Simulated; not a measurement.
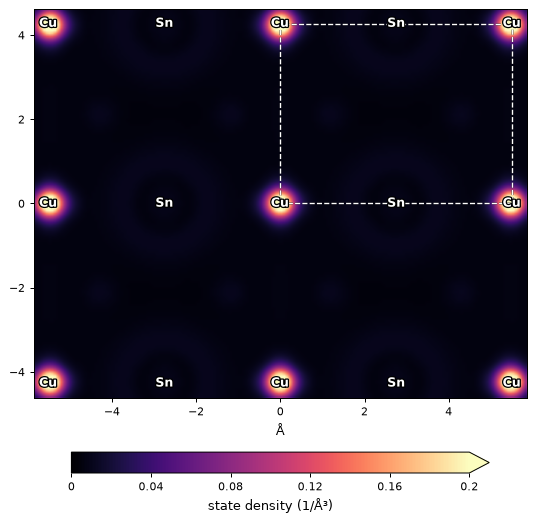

*Cu$_{3}$Sn. Density of the Kohn–Sham states from −0.25 to +0.25 eV about the Fermi level (the states at the Fermi level), scaled to one electron a cell: a map on the (010) plane of the conventional cell.*

Space group P6_3/mmc. The cell comes from a database of computed structures, not from a measurement.

Computed with DFT r2SCAN, scalar-relativistic, plane waves, PAW.

Core electrons are frozen (PAW), so the fields are smoothed inside the atomic spheres.

Which atoms and orbitals make up these states?

Löwdin projections on the PAW files' atomic orbitals give Sn 5p (50 %), Cu 3d (30 %) and Cu 4s (15 %). In space (atomic cells sized by Bader volumes) the density divides as Cu about 70 % and Sn about 30 %. The two measures disagree here: the projection uses a minimal set of atomic orbitals, while the spatial cells share out diffuse density by volume.

Time and hardware: of two timed runs behind this (inputs of 8 atoms), the shorter took 83 s of wall time and the longer 2.3 min, on 2 threads of Arm Neoverse N1. The hosts were shared, and the program was a development build.
